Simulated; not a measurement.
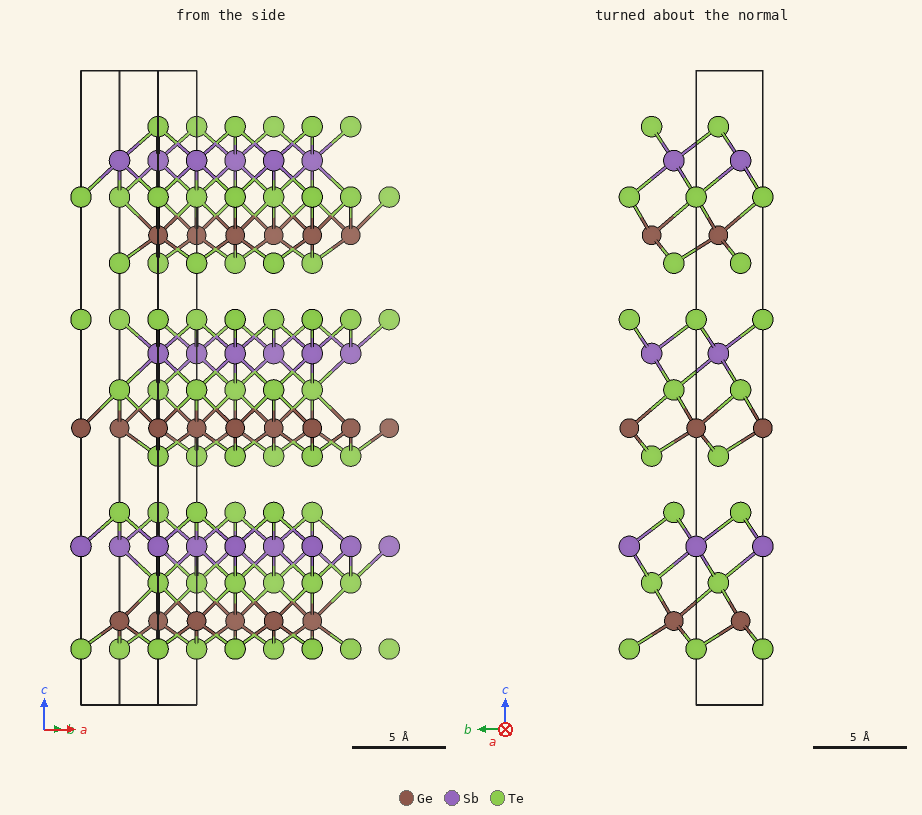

A ball-and-stick picture of a periodic slab, seen from the side and turned about the normal. The surface normal points up in side views; the box is the simulation cell. 3×2 cells are drawn in the plane, with atoms at the edges repeated.

The cell holds 3 Ge, 3 Sb, 9 Te.

Q: Name the terminations.

A: The top face ends in Te, the bottom face in Te.

Q: What is the slab's thickness, atom centre to atom centre?

A: About 28 Å from the lowest to the highest atom, with about 6 Å of vacuum to the next image.

It goes back to a structure listed in the Materials Project. The cell was then strained or its atoms displaced on purpose. An electronic-structure calculation with the program was run on it.

The PBE single point behind this (15 atoms in its input) needed 2.2 min (wall time) on 2 threads of Intel Xeon Platinum 8488C (Sapphire Rapids), with a peak memory of 2.4 GiB. The host was shared, so the time is rough. The program was a development build.
